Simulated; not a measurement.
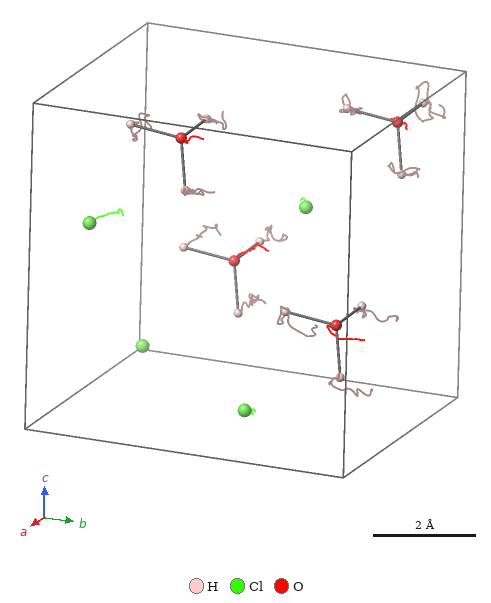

A Born-Oppenheimer molecular dynamics run of a 20-atom cell of H₃ClO (set up in R3m), 85 fs long. Lines trace each atom's path, in the colour of its element; spheres stand at the starting positions. Seen slightly off an axis in the simulation cell.

Computed with DFT PBE, scalar-relativistic, plane waves, PAW. Run with plane-wave cutoff 420 eV; k-point mesh 2 × 2 × 2; Fermi-Dirac smearing 0.05 eV; low-accuracy preset; Langevin thermostat and barostat (NPT); set temperature 700 K; time step 0.5 fs; friction 0.01 per fs; target pressure 1 GPa.

Describe the motion.

Answer. Root-mean-square distances from the starting positions over the second half, with the common drift of all atoms taken out: Cl 0.35 Å, H 0.33 Å, O 0.29 Å. The heavy atoms stay within a fraction of a molecule's size of their starting places; so short a run doesn't tell a liquid from a solid.

Limits of the set-up: the program's low-accuracy preset was used; without a dispersion correction the spacing of layers or molecules that only dispersion holds together is unreliable.

Cost: the PBE dynamics run behind this (20 atoms in its input) took 11 min of wall time on one thread of Intel Xeon Platinum 8375C (Ice Lake), with a peak memory of 0.58 GiB. The host was shared with other jobs. The program was a development build.
